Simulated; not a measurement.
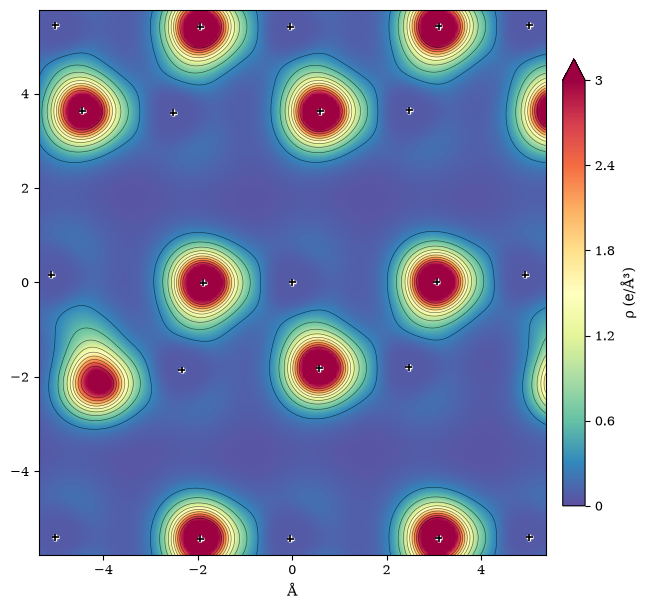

The valence charge density (pseudo) on a plane through atoms (crosses mark nuclei in the plane).

These are results of DFT PBE, scalar-relativistic, plane waves, PAW, not measurements.

Candidates:
A. Al16N17 (cell with a defect), a = 6.26 Å, b = 6.26 Å, c = 10.04 Å, α = 90.00°, β = 90.00°, γ = 120.00°. The program warned that a starting moment wasn't kept; spin-polarised.
B. Ga2O3, a = 12.46 Å, b = 3.08 Å, c = 5.88 Å, α = 90.00°, β = 103.70°, γ = 90.00°. Space group C2/m.
C. WSe2, a = 3.32 Å, b = 3.32 Å, c = 15.04 Å, α = 90.00°, β = 90.00°, γ = 120.00°. Space group P6₃/mmc; a cell that goes back to a database of computed crystals (as listed there, or changed since), not necessarily the ambient phase.

Question: Which system is this?

Answer: Candidate A: Al16N17 on the (110) plane of the calculation cell, which holds Al and N. Al–N (1.89 Å): the density is about 0.69 e/Å³ at the midpoint.

Time and hardware: 3 timed runs behind this (inputs of 6 to 33 atoms) needed 20 s to 6 min of wall time each, on 2 to 4 threads of Arm Neoverse V1 or Arm Neoverse V2. The hosts were shared with other jobs. The program was a development build.
